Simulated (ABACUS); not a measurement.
Run report: Al, band-structure run (part 2 of 2)

Continued. System: Al (Fm-3m, 1 atom in the cell). Method: Kohn-Sham DFT of a periodic cell, rSCAN, SG15 ONCV 1.2 PBE, no spin polarisation (ABACUS 3.10.1); cutoff 938.79 eV, 7×7×7 k-mesh, fermi-dirac of 0.05 eV. The structure derives from an entry of the Crystallography Open Database.

Geometry of the input (Å; fractional positions):
```
0.0000  2.0248  2.0248
2.0248  0.0000  2.0248
2.0248  2.0248  0.0000
Al 0.0000  0.0000  0.0000
```

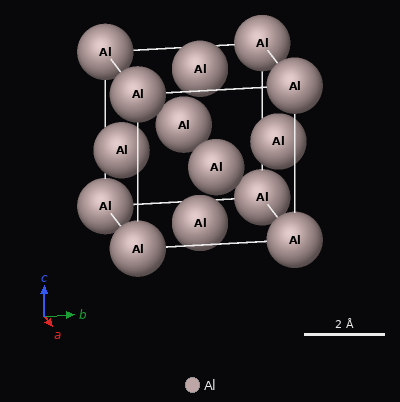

Figure 1. The input geometry (spheres-only view of the cell 4 times as large as that of the calculation, set on its symmetry axes, seen slightly off an axis).

Output, continued
```
----------------------------------------------------------
 E_KohnSham     -138.5157973767      -1884.6041073361
 E_Harris       -138.9558483806      -1890.5913084007
 E_Fermi        0.8247081963         11.2207306567
----------------------------------------------------------

 PW ALGORITHM --------------- ION=   1  ELEC=   3--------------------------------

 Density error is 0.000424271894963
                          Error Threshold = 3.32685130322e-05
----------------------------------------------------------
     Energy           Rydberg                 eV
----------------------------------------------------------
 E_KohnSham     -138.5175788347      -1884.6283453166
 E_Harris       -138.3182037590      -1881.9157082480
 E_Fermi        0.8101263032         11.0223338236
----------------------------------------------------------

 PW ALGORITHM --------------- ION=   1  ELEC=   4--------------------------------

 Density error is 8.9867537856e-05
                          Error Threshold = 3.85701722694e-06
----------------------------------------------------------
     Energy           Rydberg                 eV
----------------------------------------------------------
 E_KohnSham     -138.5181357317      -1884.6359222888
 E_Harris       -138.5977679836      -1885.7193746588
 E_Fermi        0.8142923205         11.0790153959
----------------------------------------------------------

 PW ALGORITHM --------------- ION=   1  ELEC=   5--------------------------------

 Density error is 2.06802004528e-06
                          Error Threshold = 8.16977616873e-07
----------------------------------------------------------
     Energy           Rydberg                 eV
----------------------------------------------------------
 E_KohnSham     -138.5181743294      -1884.6364474378
 E_Harris       -138.5047231900      -1884.4534352968
 E_Fermi        0.8123900638         11.0531338659
----------------------------------------------------------

 PW ALGORITHM --------------- ION=   1  ELEC=   6--------------------------------

 Density error is 4.50746609339e-09
                          Error Threshold = 1.88001822298e-08
----------------------------------------------------------
     Energy           Rydberg                 eV
----------------------------------------------------------
 E_KohnSham     -138.5181748922      -1884.6364550950
 E_KS(sigma->0) -138.5180629951      -1884.6349326561
 E_Harris       -138.5181369758      -1884.6359392151
 E_band         -37.2555061962       -506.8871661426
 E_one_elec     -84.7912169176       -1153.6436904327
 E_Hartree      34.5258894953        469.7488256541
 E_xc           -15.7590384906       -214.4127184728
 E_Ewald        -72.4935851851       -986.3258269659
 E_entropy(-TS) -0.0002237943        -0.0030448777
 E_descf        0.0000000000         0.0000000000
 E_exx          0.0000000000         0.0000000000
 E_Fermi        0.8126253523         11.0563351304
----------------------------------------------------------

 charge density convergence is achieved
 final etot is -1884.6364551 eV
 EFERMI = 11.05633513 eV

 STATE ENERGY(eV) AND OCCUPATIONS    NSPIN == 1
 1/5 kpoint (Cartesian) = 0.0000 0.0000 0.0000 (1067 pws)
       1       -96.1978     0.00583090
       2       -55.5212     0.00583090
       3       -55.5212     0.00583090
       4       -55.5212     0.00583090
       5      -0.866645     0.00583090
       6        24.2288        0.00000
       7        24.2288        0.00000
       8        24.2288        0.00000
       9        26.2767        0.00000
      10        26.2767        0.00000
      11        26.2767        0.00000
      12        28.1094        0.00000
      13        31.5494        0.00000
      14        31.5494        0.00000
      15        34.7434        0.00000
      16        36.9998        0.00000

 2/5 kpoint (Cartesian) = 0.035277 0.035277 0.035277 (1073 pws)
       1       -96.1973      0.0466472
       2       -55.5257      0.0466472
       3       -55.5219      0.0466472
       4       -55.5219      0.0466472
       5      -0.278336      0.0466472
       6        18.9986    4.82503e-71
       7        23.2141        0.00000
       8        23.2141        0.00000
       9        26.5597        0.00000
      10        28.1060        0.00000
      11        28.1060        0.00000
      12        29.3241        0.00000
      13        29.3241        0.00000
      14        32.6122        0.00000
      15        33.0130        0.00000
      16        39.7990        0.00000

 3/5 kpoint (Cartesian) = 0.070554 0.070554 0.070554 (1083 pws)
       1       -96.1962      0.0466472
       2       -55.5359      0.0466472
       3       -55.5235      0.0466472
       4       -55.5235      0.0466472
       5        1.47181      0.0466472
       6        13.2205    7.43107e-21
       7        22.4859        0.00000
       8        22.4859        0.00000
       9        26.0301        0.00000
      10        26.0301        0.00000
      11        26.1144        0.00000
      12        30.2134        0.00000
      13        32.0443        0.00000
      14        32.0443        0.00000
      15        38.3432        0.00000
      16        46.3029        0.00000

 4/5 kpoint (Cartesian) = 0.10583 0.10583 0.10583 (1089 pws)
       1       -96.1953      0.0466472
       2       -55.5441      0.0466472
       3       -55.5247      0.0466472
       4       -55.5247      0.0466472
       5        4.34071      0.0466472
       6        8.29521      0.0466472
       7        22.6727        0.00000
       8        22.6727        0.00000
       9        23.8974        0.00000
      10        23.8974        0.00000
      11        26.4523        0.00000
      12        27.9114        0.00000
      13        36.2073        0.00000
      14        36.2073        0.00000
      15        43.5592        0.00000
      16        44.8673        0.00000

 5/5 kpoint (Cartesian) = 0.0000 0.0000 0.070554 (1070 pws)
       1       -96.1971      0.0349854
       2       -55.5256      0.0349854
       3       -55.5230      0.0349854
       4       -55.5230      0.0349854
       5     -0.0827741      0.0349854
       6        21.0969        0.00000
       7        21.1104        0.00000
       8        21.1104        0.00000
       9        24.6742        0.00000
      10        25.5168        0.00000
      11        30.5234        0.00000
      12        30.5234        0.00000
      13        32.2707        0.00000
      14        32.8038        0.00000
      15        36.2398        0.00000
      16        37.8895        0.00000

------------------------------------------------------------------------------------------
 TOTAL-FORCE (eV/Angstrom)
------------------------------------------------------------------------------------------
                       Al1         0.0000000000         0.0000000000         0.0000000000
------------------------------------------------------------------------------------------

----------------------------------------------------------------
 TOTAL-STRESS (KBAR)
----------------------------------------------------------------
       -57.1986857784         0.0000000000         0.0000000000
         0.0000000000       -57.1986857784         0.0000000000
         0.0000000000        -0.0000000000       -57.1986857784
----------------------------------------------------------------
 TOTAL-PRESSURE: -57.198686 KBAR

 --------------------------------------------
 !FINAL_ETOT_IS -1884.6364550949544991 eV
 --------------------------------------------
```

Standard output
```
ABACUS v3.10.1

               Atomic-orbital Based Ab-initio Computation at UStc

 dft_functional readin is: MGGA_X_RSCAN+MGGA_C_RSCAN
 dft_functional in pseudopot file is: PBE
 Please make sure this is what you need

%%%%%%%%%%%%%%%%%%%%%%%%%%%%%%%%%%%%%%%%%%%%%%%%%%%%%%%%%%%%%%%%%%%%%%%%%%%%%%%%%%%%%%%%%%%%%%%%%%%%%%%%%
 Warning: the number of valence electrons in pseudopotential > 3 for Al: [Ne] 3s2 3p1
 Pseudopotentials with additional electrons can yield (more) accurate outcomes, but may be less efficient.
 If you're confident that your chosen pseudopotential is appropriate, you can safely ignore this warning.
%%%%%%%%%%%%%%%%%%%%%%%%%%%%%%%%%%%%%%%%%%%%%%%%%%%%%%%%%%%%%%%%%%%%%%%%%%%%%%%%%%%%%%%%%%%%%%%%%%%%%%%%%

 UNIFORM GRID DIM        : 30 * 30 * 30
 UNIFORM GRID DIM(BIG)   : 30 * 30 * 30
func,idMGGA_X_RSCAN 493
func,idMGGA_C_RSCAN 494
 ---------------------------------------------------------
 Self-consistent calculations for electrons
 ---------------------------------------------------------
 SPIN    KPOINTS         PROCESSORS  THREADS
 1       20              4           4
 ---------------------------------------------------------
 Use plane wave basis
 ---------------------------------------------------------
 ELEMENT NATOM       XC
 Al      1
 ---------------------------------------------------------
 Initial plane wave basis and FFT box
 ---------------------------------------------------------
 -------------------------------------------
 SELF-CONSISTENT :
 -------------------------------------------
 START CHARGE      : atomic
 ITER       ETOT/eV          EDIFF/eV         DRHO         DKIN
 DA1     -1.88428603e+03   0.00000000e+00   1.1733e-02   7.7442e-01
 DA2     -1.88460411e+03  -3.18074472e-01   3.6595e-03   1.8315e-01
 DA3     -1.88462835e+03  -2.42379806e-02   4.2427e-04   9.6055e-02
 DA4     -1.88463592e+03  -7.57697221e-03   8.9868e-05   1.5549e-02
 DA5     -1.88463645e+03  -5.25148954e-04   2.0680e-06   9.1501e-04
 DA6     -1.88463646e+03  -7.65717330e-06   4.5075e-09   5.3550e-04
----------------------------------------------------------------
 TOTAL-STRESS (KBAR)
----------------------------------------------------------------
       -57.1986857784         0.0000000000         0.0000000000
         0.0000000000       -57.1986857784         0.0000000000
         0.0000000000        -0.0000000000       -57.1986857784
----------------------------------------------------------------
 TOTAL-PRESSURE: -57.198686 KBAR
```

Results in brief

```json
{"quantity": "outcome", "value": "converged"}
{"quantity": "space group (tolerance 0.01 Å)", "value": "Fm-3m (225)"}
{"quantity": "electrons treated", "value": "11"}
{"quantity": "free energy", "value": "−1884.6365 eV"}
{"quantity": "Fermi energy of the self-consistent step", "value": "11.056 eV"}
{"quantity": "gap on the k-point mesh", "value": "none (metallic)"}
{"quantity": "pressure", "value": "−5.72 GPa"}
{"quantity": "largest force (length of the vector)", "value": "under 0.001 eV/Å"}
```

The cell is under a tension of 5.7 GPa at this level, so it is not at its volume of zero pressure.

Hardware: 4 MPI ranks of Intel Xeon 6975P-C (Granite Rapids). The host was shared with other jobs.
